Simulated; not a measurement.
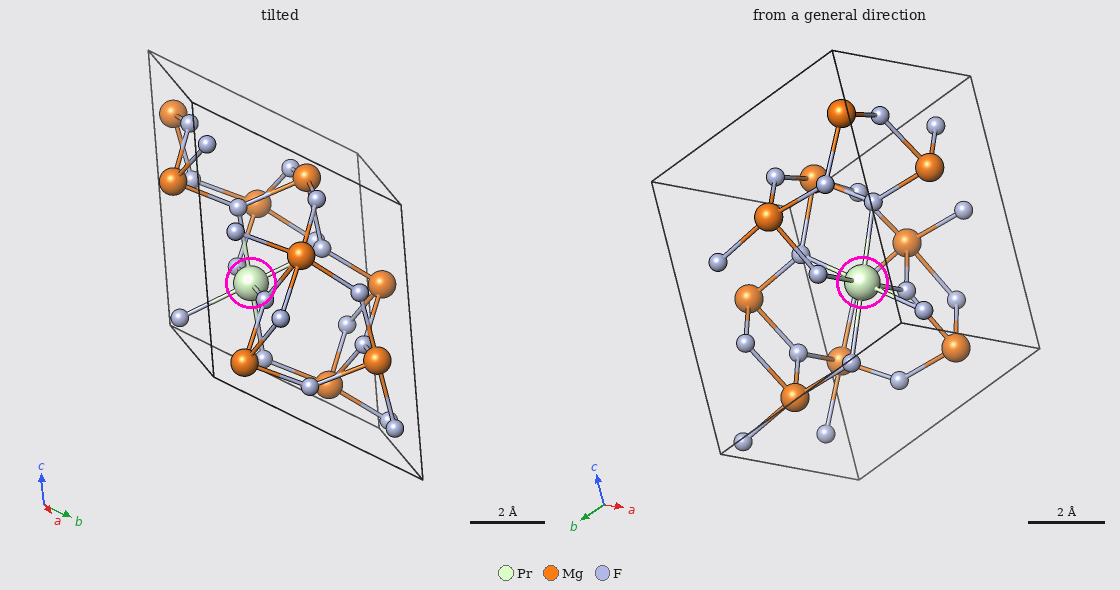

View slightly off an axis and from a general direction, drawn as a ball-and-stick model. The edges of the supercell are marked. The host is MgF2, in a cell of 24 sites, and the cell carries a charge of +2. A ring marks the defect's site.

What imperfection does the supercell contain?

Answer. Praseodymium on a magnesium site (a substitutional impurity). It is bonded to six F in a distorted octahedral arrangement at about 2.1 Å.

The atoms were relaxed in the host's cell with DFT r2SCAN, scalar-relativistic, plane waves, PAW.

Cost: the r2SCAN relaxation behind this (24 atoms in its input) took 44 s of wall time on 8 threads of Intel Xeon at 2.7 GHz, with a peak memory of 1.9 GiB. The machine was shared, so the time is rough. The program was a development build.
